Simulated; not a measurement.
The compound is CsCl (space group Fm-3m, No. 225), taken as coordinates from a relaxation with the program, DFT PBE, scalar-relativistic, plane waves, PAW.

```cif
data_structure
_symmetry_space_group_name_H-M 'Fm-3m'
_symmetry_Int_Tables_number 225
_cell_length_a 7.0753
_cell_length_b 7.0753
_cell_length_c 7.0753
_cell_angle_alpha 90.000
_cell_angle_beta 90.000
_cell_angle_gamma 90.000
_cell_volume 354.19
loop_
_atom_site_label
_atom_site_type_symbol
_atom_site_symmetry_multiplicity
_atom_site_Wyckoff_symbol
_atom_site_fract_x
_atom_site_fract_y
_atom_site_fract_z
_atom_site_occupancy
Cs1 Cs 4 a 0.00000 0.00000 0.00000 1
Cl1 Cl 4 b 0.50000 0.00000 0.00000 1
```

Bonds are taken as Cl–Cs below 4 Å; no other contact counts. The graph is simplified in the usual way: terminal and isolated atoms are pruned, two-connected atoms become edges.

Derive the underlying net.

The result is a uninodal 6-connected, three-periodic net: Cs and Cl are 6-connected nodes. It is the pcu net, known from NaCl, ReO3 and the B-X framework of perovskite. It is a single net, without interpenetration.

```json
{"node": "Cs and Cl", "links": "6", "point symbol": "4¹²·6³", "coordination sequence": "6 18 38 66 102 146 198 258 326 402"}
```

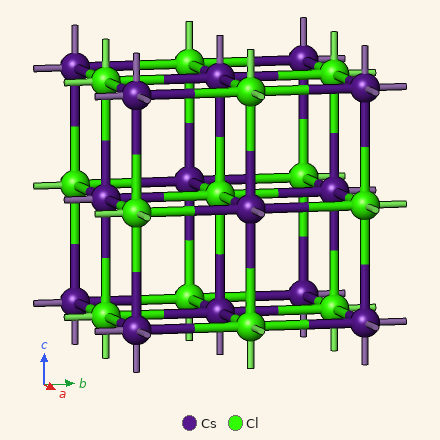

Nodes are coloured by element. Short stubs are edges that leave the cut-out.

Cost: a run of the PBE cell relaxation behind this (2 atoms in its input) took 2.7 s (wall time) on 2 threads of Arm Neoverse V2. Launch command: `dft run input.yaml --threads 2 --pin off --max-ram 5120MiB --backend cpu --events-out ev --progress --plain --runs-dir out`. The host was shared, so the time is rough. The program was a development build.
